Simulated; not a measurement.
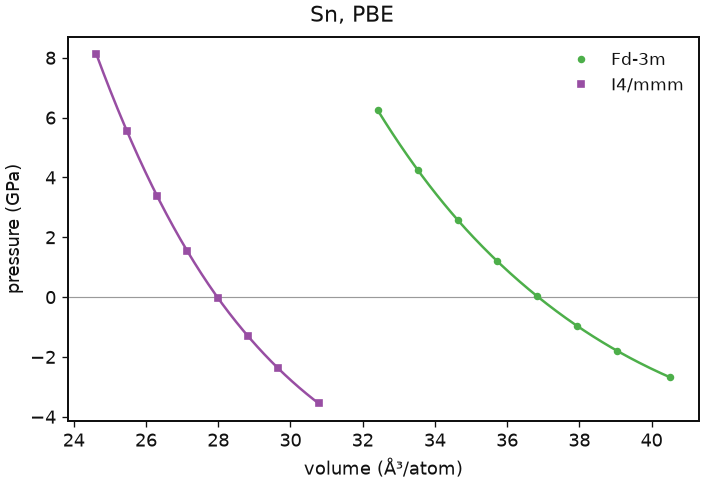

The plot gives the computed pressure against volume, with one curve for each structure, for Sn.

Calculation: third-order Birch-Murnaghan fit to density functional energies at scaled volumes of the given relaxed cell, shape and atoms relaxed at each volume (as far as symmetry leaves them free); energies count from the fitted minimum; plane waves with PAW datasets, Γ-centred k mesh. Level: PBE, no spin polarisation.

- wave cutoff: 420 eV
- occupations: Gaussian
- smearing width: 0.1 eV

Settings that differ: Fd-3m: k mesh 12×12×12; I4/mmm: k mesh 18×18×18.

Question: Order the curves by fitted equilibrium volume, smallest first.

Answer: I4/mmm 27.97, Fd-3m 36.85 Å³/atom.

Question: Order the curves by fitted bulk modulus, smallest first.

Answer: Fd-3m 35.6, I4/mmm 47.1 GPa.

Caveats: the gap is small or closes, and spin-orbit coupling could change it (Fd-3m); state may not be the lowest (I4/mmm).

The computed values:

Fd-3m:
```json
{"volume (Å³/atom)": "32.417", "pressure (GPa)": "6.24"}
{"volume (Å³/atom)": "33.522", "pressure (GPa)": "4.25"}
{"volume (Å³/atom)": "34.627", "pressure (GPa)": "2.58"}
{"volume (Å³/atom)": "35.732", "pressure (GPa)": "1.19"}
{"volume (Å³/atom)": "36.837", "pressure (GPa)": "0.02"}
{"volume (Å³/atom)": "37.942", "pressure (GPa)": "-0.97"}
{"volume (Å³/atom)": "39.047", "pressure (GPa)": "-1.80"}
{"volume (Å³/atom)": "40.521", "pressure (GPa)": "-2.69"}
```

I4/mmm:
```json
{"volume (Å³/atom)": "24.626", "pressure (GPa)": "8.11"}
{"volume (Å³/atom)": "25.466", "pressure (GPa)": "5.56"}
{"volume (Å³/atom)": "26.305", "pressure (GPa)": "3.38"}
{"volume (Å³/atom)": "27.145", "pressure (GPa)": "1.53"}
{"volume (Å³/atom)": "27.984", "pressure (GPa)": "-0.02"}
{"volume (Å³/atom)": "28.824", "pressure (GPa)": "-1.31"}
{"volume (Å³/atom)": "29.663", "pressure (GPa)": "-2.39"}
{"volume (Å³/atom)": "30.783", "pressure (GPa)": "-3.56"}
```

Wall times, where recorded: PBE single point (7 runs, 2 atoms), 4.9 to 8.9 s each; PBE fixed-volume relaxation (7 runs), 15 to 58 s each; PBE cell relaxation (2 runs), 14 to 95 s each. They ran on one thread of Arm Neoverse V1 or Arm Neoverse V2. Launch command: `dft run input.yaml --threads 1 --pin off --max-ram 2560MiB --backend cpu --events-out ev --progress --plain --runs-dir out`. Each time covers all that its run computed. The hosts were shared, so the times are rough. The program was a development build.
